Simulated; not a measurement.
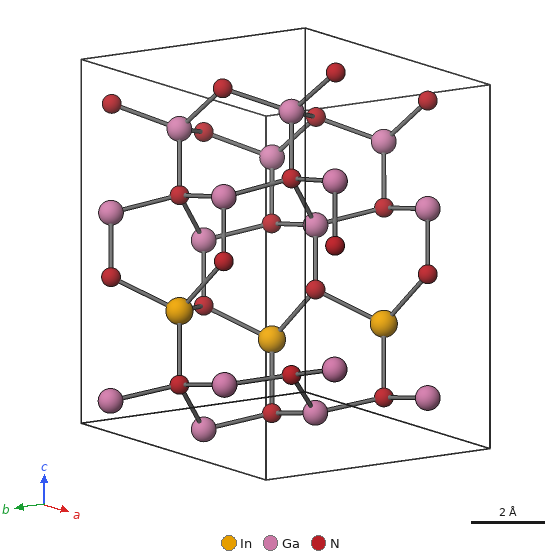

Structure drawing (ball-and-stick), viewed from a general direction. The wireframe shows the supercell. The host is InGa3N4, in a cell of 32 sites, and the cell carries a charge of -1.

> Name the defect and give its surroundings.

An indium vacancy. Around the empty site lie four N at about 2.1 to 2.4 Å.

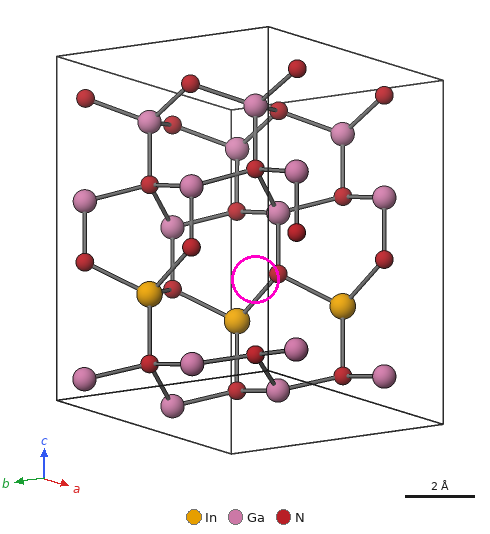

The same cell with a ring at the defect's site.

The atoms were relaxed in the host's cell with DFT PBE, scalar-relativistic, plane waves, PAW.

Time and hardware: the PBE relaxation behind this (31 atoms in its input) took 38 s of wall time on 4 threads of Intel Xeon 6975P-C (Granite Rapids), with a peak memory of 1.6 GiB. The machine was shared, and the program was a development build.
